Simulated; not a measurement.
# Energy of Ta along a strain of the cell

System: Ta (I4/mmm, 1 atom in the cell).
Method: DFT LDA, scalar-relativistic, plane waves, PAW, no spin polarisation.

The 5 runs differ only in the geometry, by a strain of the cell at fixed fractional positions. Against run 3, the strain is εzz = η. The structure derives from an entry of the Crystallography Open Database.

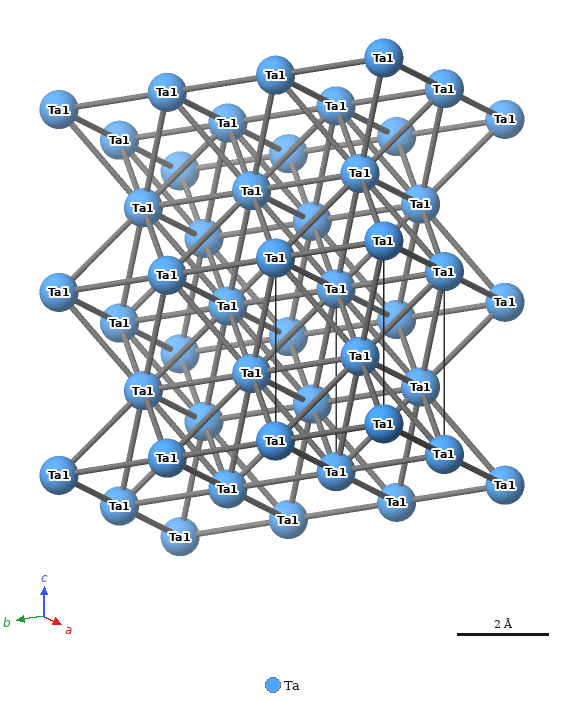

Figure 1. The structure of run 3 (ball-and-stick view of the cell 2 times as large as that of the calculation, set on its symmetry axes, repeated 2 × 3 × 2, seen at an oblique angle; atoms are numbered from 1 in the order of the input).

**Input of run 3**
```yaml
crystal:
  lattice:
    - [0.0, 1.9412, 2.11]
    - [1.9412, 0.0, 2.11]
    - [1.9412, 1.9412, 0.0]
  atoms:
    - { symbol: Ta, position: [0.0, 0.0, 0.0] }
basis:
  ecutwfc: 420
kpoints:
  mp_grid: { grid: [20, 20, 20] }
hamiltonian:
  xc: lda
scf:
  occupations: { method: gaussian, width: 0.15 }
output:
  forces: true
  stress: true
  eigenvalues: true
```

Lattice vectors (Å) and fractional positions of run 3:
```
   0.000000    1.941200    2.110000
   1.941200    0.000000    2.110000
   1.941200    1.941200    0.000000
Ta  0.000000  0.000000  0.000000
```

Run 2 differs from it as follows:
```diff
-    - [0.0, 1.9412, 2.11]
-    - [1.9412, 0.0, 2.11]
+    - [0.0, 1.9412, 2.0256]
+    - [1.9412, 0.0, 2.0256]
```

**Results, with one run withheld**

```csv
run,strain parameter η (%),"free energy per atom, from the lowest run given (meV)",pressure (GPa)
1,−8.0000,582.54,58.00
2,−4.0000,?,?
3,0.0000,186.96,26.73
4,4.0000,66.08,14.69
5,8.0000,0.00,4.74
```

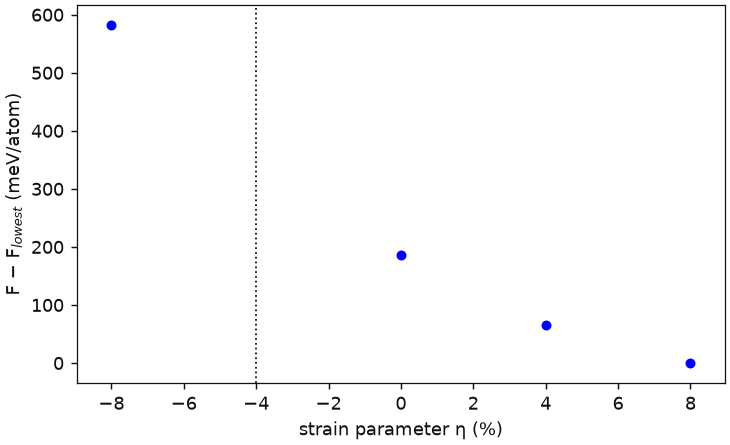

Figure 2. Free energy per atom of the runs given; the dotted line marks run 2.

What should run 2 give?

A quadratic polynomial in the coordinate, fitted to the 4 runs given, misses them by at most 0.77 meV per atom. With x = η − 1.0000, it reads F = 151.59 − 33.158 x + 1.6374 x² (meV per atom). At run 2 it gives 358.31 meV per atom, and the run itself gives 363.46. The fit has no minimum inside this range.

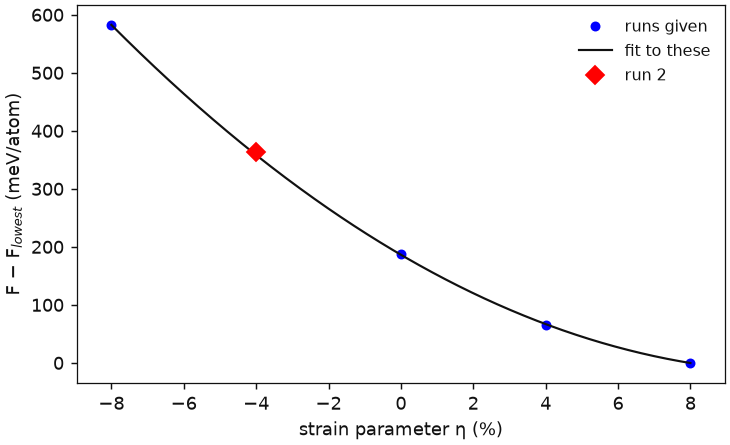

Figure 3. The fit and the withheld run.

**Output, shortened to warnings, some set-up lines, iterations and results (run 2)**
```
Basis set: ecut = 420 eV, 299 PW (Γ)
Symmetry: 16 space group operations
k-points: 641 of 8000
Initial density: superposition of atomic densities (neutral atoms: chi_scale 0, normalization atom), corrected by the library's trained network
[...]
SCF iter   1: F=—  HF=-9682.059468 eV  |F-HF|=—  |Δ(HF+E_count)|=         —  Δρ=8.10e-3  dr2=7.30e-3  ethr=1.77e-3  ⟨swp⟩=5.1  Hψ=39365  notcnv=0
SCF iter   2: F=—  HF=-9682.056831 eV  |F-HF|=—  |Δ(HF+E_count)|=   2.64e-3  Δρ=3.27e-3  dr2=8.36e-4  ethr=5.62e-5  ⟨swp⟩=1.1  Hψ=12248  notcnv=0
SCF iter   3: F=—  HF=-9682.056625 eV  |F-HF|=—  |Δ(HF+E_count)|=   2.05e-4  Δρ=5.61e-4  dr2=1.59e-5  ethr=6.43e-6  ⟨swp⟩=1.6  Hψ=7485  notcnv=0
SCF iter   4: F=—  HF=-9682.056623 eV  |F-HF|=—  |Δ(HF+E_count)|=   2.37e-6  Δρ=4.14e-5  dr2=6.78e-8  ethr=1.22e-7  ⟨swp⟩=1.9  Hψ=8094  notcnv=0
SCF iter   5: F=-9682.056623 eV  HF=-9682.056623 eV  |F-HF|=1.06e-9  |Δ(HF+E_count)|=   1.75e-8  Δρ=6.21e-6  dr2=2.38e-9  ethr=5.21e-10  ⟨swp⟩=2.2  Hψ=10759  notcnv=0
SCF iter   6: F=-9682.056623 eV  HF=-9682.056623 eV  |F-HF|=3.64e-12  |Δ(HF+E_count)|=  4.58e-10  Δρ=3.77e-7  dr2=1.02e-11  ethr=1.83e-11  ⟨swp⟩=2.5  Hψ=24250  notcnv=0
SCF 1 converged in 6 iterations: F = -9682.056623 eV  dr2 = 1.02e-11
SCF converged after 6 iterations
Free energy (F): -9682.056623 eV
Harris-Foulkes:  -9682.056623 eV  (|F-HF|=3.64e-12)
Internal energy: -9682.044771 eV  (E = F + TS)
E sigma→0 (E₀):  -9682.050697 eV
Entropy (-TS):   -0.011853 eV (-11.853 meV/atom)
Fermi energy:    22.526812 eV
--- Per-component energies (eV) ---
  E_band       = -57.346163
  E_kinetic    = 373.716829
  E_local      = -458.198259  (includes V_loc(G=0)·N_el)
  E_nonlocal   = 22.744444
  E_hartree    = 165.570192
  E_xc         = -219.356561
  E_vxc        = -207.275733  (∫ρ·V_xc dr)
  E_paw        = -8150.145482  (= ΣΔE_a)
  E_vpaw       = -119.473929  (= ΣTr[D̂ρ^β])
  E_aug_tail   = 0.000158  (compensation charges beyond the density's cutoff)
  E_ewald      = -1416.634994
  E_core_change = 0.258903  (= ΣΔE_core)
  E_smearing   = -0.011853  (= −TS)
  E_closure    = -0.000000  (closes the sum)
  Σ components = -9682.056623   (vs F -9682.056623, Δ=0.00e0)
--- Forces (eV/Å), atoms counted from 1 ---
  atom   1  Ta    -0.00000000    -0.00000000     0.00000000
  max |Σ_I F_I| component: 4.93e-32 eV/Å
--- Stress (GPa, compression-positive) ---
       36.625631       0.000000       0.000000
        0.000000      36.625631       0.000000
        0.000000       0.000000      51.023960
  P = ⅓ Tr σ = 41.4251 GPa (414.251 kbar)
```

Notes: Spin–orbit coupling is left out, which matters for Ta.

Run times: 5 timed runs behind this (LDA single point) took 2.3 to 6.3 s of wall time each (median 6.2 s), on one thread (processor not recorded). The program was a development build.
